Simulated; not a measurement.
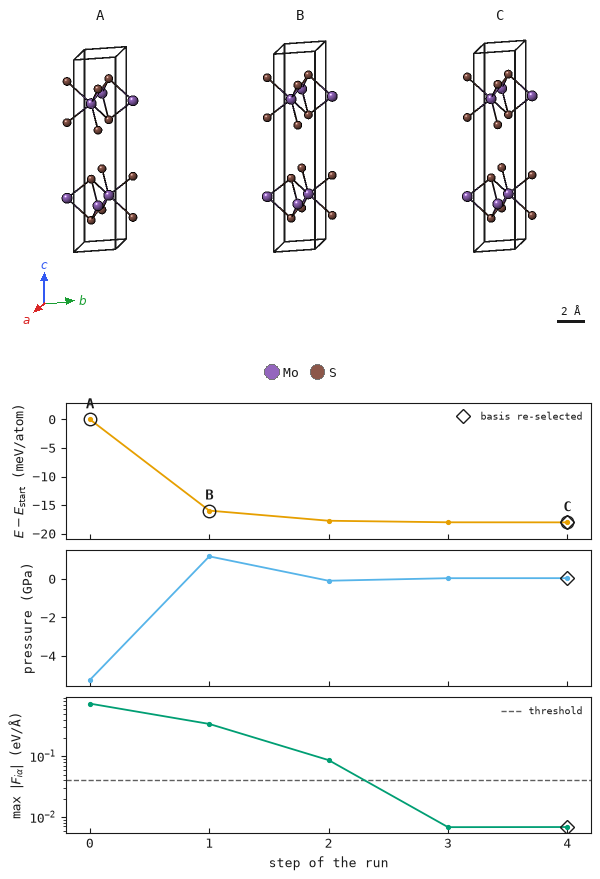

Frames of a relaxation of crystalline MoS2 (built on the MoS2-type type), marked on the history of the run. Style: ball-and-stick. Shown: the cell of the calculation, slightly off an axis.

Case: volume 22.416 Å^3/atom.

Method: DFT PBE, spin-orbit coupling, plane waves, PAW.

The input:
```yaml
crystal:
  lattice:
    - [3.2366959048, 0.0, 0.0]
    - [-1.6183479524, 2.8030608779, 0.0]
    - [0.0, 0.0, 14.8241276609]
  atoms:
    - { symbol: Mo, position: [0.3333333333, 0.6666666667, 0.25], spin: 0.05, spin_axis: [0.0, 0.0, 1.0] }
    - { symbol: Mo, position: [0.6666666667, 0.3333333333, 0.75], spin: 0.05, spin_axis: [0.0, 0.0, 1.0] }
    - { symbol: S, position: [0.3333333333, 0.6666666667, 0.6428554759] }
    - { symbol: S, position: [0.6666666667, 0.3333333333, 0.1428554759] }
    - { symbol: S, position: [0.3333333333, 0.6666666667, 0.8571445241] }
    - { symbol: S, position: [0.6666666667, 0.3333333333, 0.3571445241] }
basis:
  ecutwfc: 420
  ecutrho_ratio: 4
kpoints:
  mp_grid: { grid: [8, 8, 2] }
hamiltonian:
  xc: pbe
scf:
  occupations: { method: gaussian, width: 0.05 }
output:
  forces: true
  stress: true
  eigenvalues: true
  populations: true
magnetization:
  noncollinear: true
  spin_orbit: true
relax:
  f_tol: 0.04
  max_steps: 40
  cell: { stress_tol: 0.4, fix: [volume] }
```

Run as
```bash
dft run input.yaml --threads 4 --pin off --max-ram 7168MiB --backend cpu --events-out ev --progress --plain --runs-dir out
```

Describe the path.

After 3 accepted moves (4 points after the start) the energy has fallen by 18.0 meV per atom. Largest force component: 0.73 eV/Å at the start, 0.0069 eV/Å at the end. Pressure: −5.24 GPa at the start and 0.04 GPa at the end. At 1 point the geometry stayed and the basis and grid were re-selected for the new cell (energy shift of less than 0.05 meV per atom at most each time). The largest moves relative to the cell, 0.078 Å, are those of S3, S4, S5 and S6. S6 goes along −c. Mo stays in place. The drawn cell changes at constant volume: a = b 3.237 → 3.184 Å (−1.6 %), c 14.824 → 15.316 Å (+3.3 %). Near-neighbour distances that change, for instance: Mo1–S4 2.453 → 2.413 Å. The space group stays P6_3/mmc (No. 194). The program noted that the starting moments weren't kept. Energy changes below include the shifts from bases selected anew. From step 0 to 1: S atoms move most (0.09 Å), energy −16.0 meV per atom. From step 1 to 4: energy −2.1 meV per atom.

```csv
step,"E − E(0), meV/atom","largest force component, eV/Å","pressure, GPa",note
0,0.00,0.7307,-5.24,
1,-15.96,0.3387,1.17,
2,-17.74,0.0862,-0.09,
3,-18.01,0.0068,0.04,
4,-18.02,0.0069,0.04,"same geometry, new basis"
```

Limits of the set-up: without a dispersion correction the spacing of layers or molecules that only dispersion holds together is unreliable.

Time and hardware: the PBE fixed-volume relaxation with spin-orbit coupling behind this (6 atoms in its input) took 93 s (wall time) on 4 threads of Arm Neoverse V1, with a peak memory of 1.1 GiB. The host was shared, and the program was a development build.
